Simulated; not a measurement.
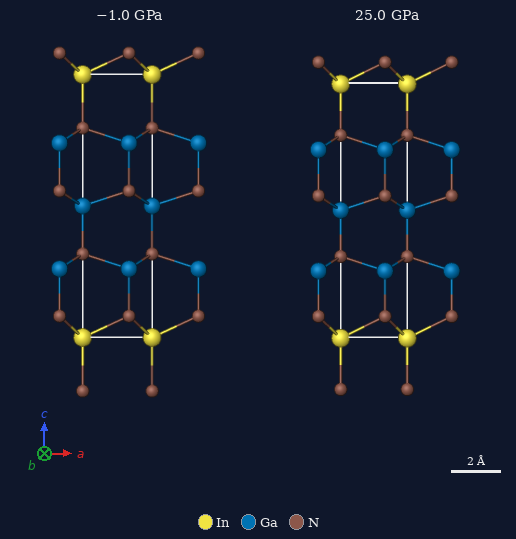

Crystalline InGa3N4 (set up in P3m1), relaxed (cell and atoms) at several target pressures. The picture shows the first and the last member. Style: ball-and-stick. Shown: the cell of the calculation, along the b axis.

Computed with an electronic-structure code: DFT r2SCAN, scalar-relativistic, plane waves, PAW. Set-up: plane-wave cutoff 500 eV; k-point mesh 12 × 12 × 4; occupations gaussian; smearing width 0.02 eV; no spin polarisation; cell and atoms relaxed; force threshold 0.008 eV/Å.

```json
{"pressure (GPa)": "−1.0", "volume (Å³/atom)": "12.454", "a (Å)": "3.273", "c (Å)": "10.737", "band gap (eV)": "1.05"}
{"pressure (GPa)": "0.0", "volume (Å³/atom)": "12.384", "a (Å)": "3.267", "c (Å)": "10.719", "band gap (eV)": "1.07"}
{"pressure (GPa)": "1.0", "volume (Å³/atom)": "?", "a (Å)": "?", "c (Å)": "?", "band gap (eV)": "?"}
{"pressure (GPa)": "4.0", "volume (Å³/atom)": "12.118", "a (Å)": "3.242", "c (Å)": "10.648", "band gap (eV)": "1.15"}
{"pressure (GPa)": "12.0", "volume (Å³/atom)": "11.664", "a (Å)": "3.199", "c (Å)": "10.532", "band gap (eV)": "1.28"}
{"pressure (GPa)": "25.0", "volume (Å³/atom)": "11.076", "a (Å)": "3.140", "c (Å)": "10.376", "band gap (eV)": "1.43"}
```

One row is withheld. What does the calculation give there?

Answer. Murnaghan's form V = V₀(1 + B′P/B₀)^(−1/B′), with V₀ = 12.384 Å³ from the row at zero pressure, fits the other rows with B₀ = 177 GPa and B′ = 4.09 (largest miss 0.002 Å³). At 1.0 GPa it gives 12.384 × (1 + 4.09 × 1.0/177)^(−1/4.09) = 12.315 Å³ per atom. The calculation gives 12.314 Å³/atom (a = 3.260 Å, c = 10.701 Å). The estimate is 0.001 Å³/atom too high. For the gap a parabola through the rows −1.0, 0.0, 4.0 gives 1.09 eV, and the calculation 1.09 eV (semilocal gaps, lower than measured ones as a rule). From the first member to the last: In–N 2.181 → 2.088 Å, Ga–N 1.988 → 1.907 Å, Ga–N 1.926 → 1.855 Å.

The whole series:

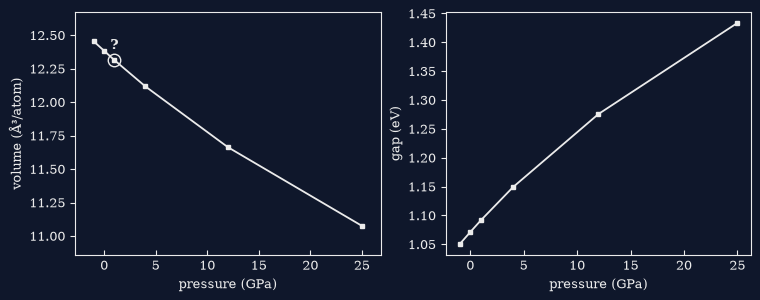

Run times: 6 of the runs behind this (inputs of 8 atoms) took 91 s to 2.7 min of wall time each (median 2.1 min), on 2 threads of AMD EPYC 7R43 (Zen 3). Of these: r2SCAN cell relaxation, 2.7 min. Launch command: `dft run input.yaml --threads 2 --pin off --max-ram 5120MiB --backend cpu --events-out ev --progress --plain --runs-dir out`. The hosts were shared with other jobs. The program was a development build.
